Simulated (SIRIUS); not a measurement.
# A series of single points on Sr

System: Sr (Fm-3m, 1 atom in the cell).
Method: Kohn-Sham DFT of a periodic cell, PBEsol, dojo-sr-pbesol-0.4.1-standard, no spin polarisation (SIRIUS 7.12.0).

The 7 runs differ only in the geometry, by an even scaling of the cell at fixed fractional positions. The structure derives from an entry of the Crystallography Open Database.

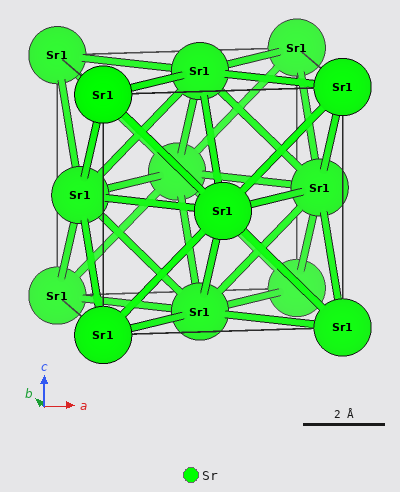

Figure 1. The structure of run 4 (ball-and-stick view of the cell 4 times as large as that of the calculation, set on its symmetry axes, seen slightly off an axis; atoms are numbered from 1 in the order of the input). An atom can appear more than once, as a periodic image.

## Input of run 4
```
{
  "control": {
    "processing_unit": "cpu",
    "verbosity": 2,
    "num_bands_to_print": 11,
    "print_forces": true,
    "print_stress": true
  },
  "parameters": {
    "electronic_structure_method": "pseudopotential",
    "xc_functionals": ["XC_GGA_X_PBE_SOL", "XC_GGA_C_PBE_SOL"],
    "gk_cutoff": 8.3,
    "pw_cutoff": 16.6,
    "ngridk": [8, 8, 8],
    "shiftk": [0, 0, 0],
    "smearing": "fermi_dirac",
    "smearing_width": 0.0018374661,
    "num_bands": 11,
    "num_mag_dims": 0,
    "num_dft_iter": 100,
    "energy_tol": 1e-08,
    "density_tol": 1e-06
  },
  "iterative_solver": {
    "type": "davidson",
    "min_tolerance": 1e-10
  },
  "mixer": {
    "type": "anderson",
    "beta": 0.7,
    "max_history": 8
  },
  "settings": {
    "tol_ne": 1e-10,
    "pseudo_grid_cutoff": 6.5
  },
  "unit_cell": {
    "lattice_vectors": [
      [0.0, 0.707106781187, 0.707106781187],
      [0.707106781187, 0.0, 0.707106781187],
      [0.707106781187, 0.707106781187, 0.0]
    ],
    "lattice_vectors_scale": 8.1306083158,
    "atom_coordinate_units": "lattice",
    "atom_types": ["Sr"],
    "atom_files": {
      "Sr": "Sr.json"
    },
    "atoms": {
      "Sr": [
        [0.0, 0.0, 0.0]
      ]
    }
  }
}
```

Command:
```bash
upf_to_json Sr.upf
OMP_NUM_THREADS=1 sirius.scf --input=sirius.json --output=out.json --task=0
```

Lattice vectors (Å) and fractional positions of run 4:
```
   0.000000    3.042350    3.042350
   3.042350    0.000000    3.042350
   3.042350    3.042350    0.000000
Sr  0.000000  0.000000  0.000000
```

Run 3 has the same physical settings and fractional positions; its lattice vectors (Å) are:
```
   0.000000    3.021931    3.021931
   3.021931    0.000000    3.021931
   3.021931    3.021931    0.000000
```

## Results, with one run withheld

```tsv
run	volume per atom (Å³)	free energy per atom, from the lowest run given (meV)	pressure (GPa)
1	52.940	0.00	−0.26
2	54.067	2.64	−0.49
3	55.193	?	?
4	56.319	12.50	−0.90
5	57.446	19.45	−1.08
6	58.572	27.58	−1.24
7	59.698	36.79	−1.39
```

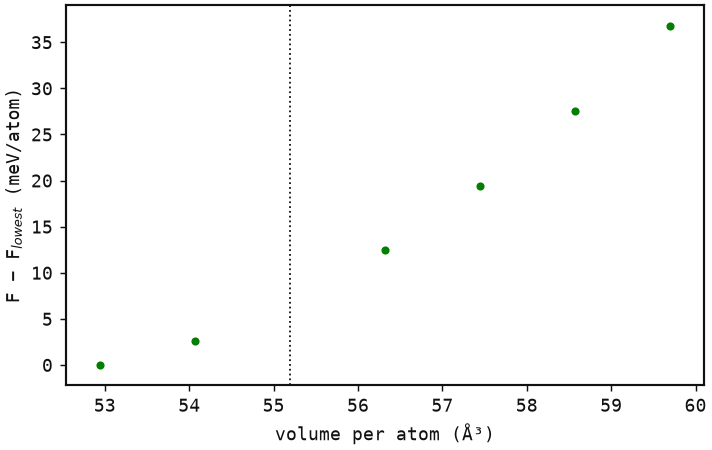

Figure 2. Free energy per atom of the runs given; the dotted line marks run 3.

What should run 3 give?

A cubic polynomial in V^(−2/3) (the Birch–Murnaghan form), fitted to the 6 runs given, misses them by under 0.01 meV per atom. With x = V^(−2/3) − 0.06798 Å⁻², it reads F = 13.066 − 7109.8 x + 9.1908e+05 x² − 3.776e+06 x³ (meV per atom). At run 3 it gives 6.85 meV per atom, and the run itself gives 6.85. The slope of the fit gives a pressure −dF/dV of −0.70 GPa there, and the run prints −0.71 GPa. The fit has no minimum inside this range.

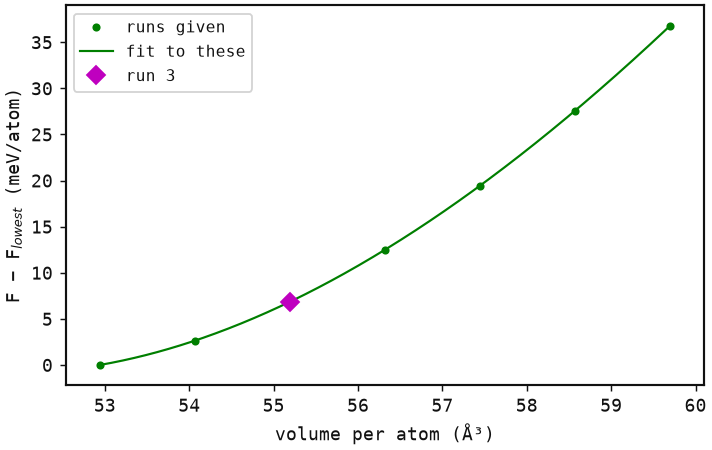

Figure 3. The fit and the withheld run.

## Some lines of the output (run 3)
```
[...]
[find] Total energy                   :     -34.19958113 (Ha),     -68.39916226 (Ry)
[find] Free energy (E-TS)             :     -34.19987934 (Ha),     -68.39975869 (Ry)
[find] Efermi                         :       0.18369326
[find] Total energy                   :     -34.19958113 (Ha),     -68.39916227 (Ry)
[find] Free energy (E-TS)             :     -34.19987935 (Ha),     -68.39975869 (Ry)
[find] Efermi                         :       0.18369277
[find] Total energy                   :     -34.19958114 (Ha),     -68.39916227 (Ry)
[find] Free energy (E-TS)             :     -34.19987935 (Ha),     -68.39975870 (Ry)
[find] Efermi                         :       0.18369197
[find] Efermi                         :       0.18369212
[find] Efermi                         :       0.18369217
[find] Efermi                         :       0.18369361
[find] Efermi                         :       0.18369356
[find] Efermi                         :       0.18369325
```

Run times: 7 timed runs behind this (PBEsol single point) took 34 to 52 s of wall time each (median 38 s), on one thread of AMD EPYC 7R43 (Zen 3). The hosts were shared with other jobs.
